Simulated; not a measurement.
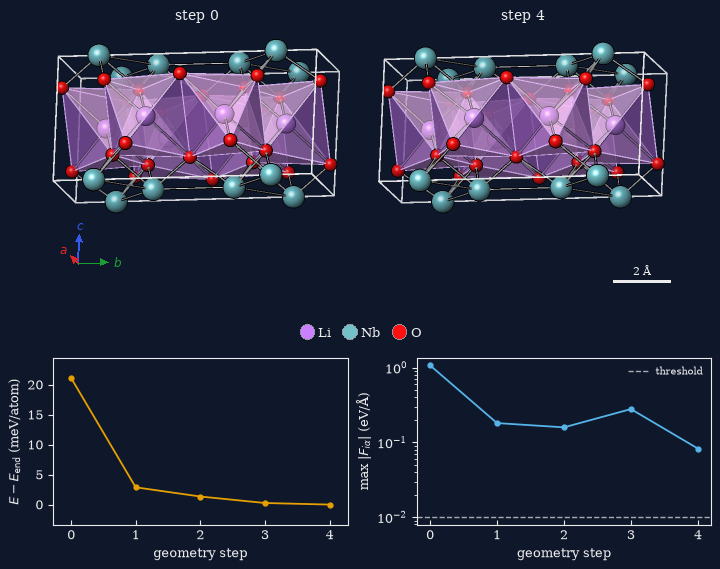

First and last geometry of a relaxation of a crystal of LiNbO3 (set up in C2/m), with the history of the run. A polyhedral model of the conventional cell (2 times the calculation's cell), seen from a free direction. Lengths and directions refer to the drawn axes.

Case: volume × 0.88, shape and atoms relaxed.

The calculation used DFT r2SCAN, scalar-relativistic, plane waves, PAW.

The input:
```yaml
crystal:
  lattice:
    - [2.4411223557, -4.66013598, 0.0030669088]
    - [2.4411223557, 4.66013598, 0.0030669088]
    - [-1.151378498, 0.0, 4.666755271]
  atoms:
    - { symbol: Li, position: [0.3476783838, 0.6523216162, 0.5] }
    - { symbol: Li, position: [0.6523216162, 0.3476783838, 0.5] }
    - { symbol: Nb, position: [0.1569873326, 0.8430126674, 0.0] }
    - { symbol: Nb, position: [0.8430126674, 0.1569873326, 0.0] }
    - { symbol: O, position: [0.7895057982, 0.7895057982, 0.7855270846] }
    - { symbol: O, position: [0.2104942018, 0.2104942018, 0.2144729154] }
    - { symbol: O, position: [0.0414131738, 0.4480071876, 0.7592531855] }
    - { symbol: O, position: [0.5519928124, 0.9585868262, 0.2407468145] }
    - { symbol: O, position: [0.9585868262, 0.5519928124, 0.2407468145] }
    - { symbol: O, position: [0.4480071876, 0.0414131738, 0.7592531855] }
basis:
  ecutwfc: 500
kpoints:
  mp_grid: { grid: [6, 6, 6] }
hamiltonian:
  xc: r2scan
scf:
  occupations: { method: gaussian, width: 0.02 }
output:
  forces: true
  stress: true
  eigenvalues: true
relax:
  adjacent_minimum: "off"
  f_tol: 0.01
  max_steps: 30
  cell: { stress_tol: 0.1, fix: [volume] }
```

Launched with:
```bash
dft run input.yaml --threads 2 --pin off --max-ram 5120MiB --backend cpu --events-out ev --progress --plain --runs-dir out
```

Did the run converge, and what did it change?

The run was cut off at its time limit before it had confirmed the relaxation, so the last structure need not be the relaxed one. After 4 geometry steps the energy has fallen by 21.1 meV per atom. Largest force component: 1.1 eV/Å at the start, 0.083 eV/Å at the end. Pressure: 19.43 GPa at the start and 9.43 GPa at the end. The largest moves relative to the cell, 0.075 Å, are those of Li1 and Li2. Li1 goes along −b. By element the largest moves are Li 0.075 Å, O 0.066 Å, Nb 0.009 Å. The drawn cell changes at constant volume: a 4.882 → 4.934 Å (+1.1 %), b 9.320 → 9.371 Å (+0.5 %), c 4.807 → 4.757 Å (−1.0 %), β 103.8° → 105.0°. Some distances before and after: Li1–O5 2.230 → 2.125 Å, Li1–O10 2.020 → 2.098 Å, Nb3–O5 1.938 → 1.977 Å, Nb3–O10 1.900 → 1.936 Å. Bond angles that change, for instance: O7–Li2–O8 96.5° → 89.9°, Li1–O10–Nb4 96.9° → 92.2°, O5–Li2–O7 81.3° → 84.6°. The space group stays C2/m (No. 12).

```tsv
step	E − E(0), meV/atom	largest force component, eV/Å	pressure, GPa
0	0.00	1.0756	19.43
1	-18.23	0.1817	11.74
2	-19.77	0.1593	10.43
3	-20.85	0.2798	9.56
4	-21.11	0.0829	9.43
```

Timing: the r2SCAN fixed-volume relaxation behind this (10 atoms in its input) was stopped at its time limit after 98 s of wall time on 2 threads of Intel Xeon Platinum 8375C (Ice Lake), with a peak memory of 0.87 GiB. The host was shared with other jobs. The program was a development build.
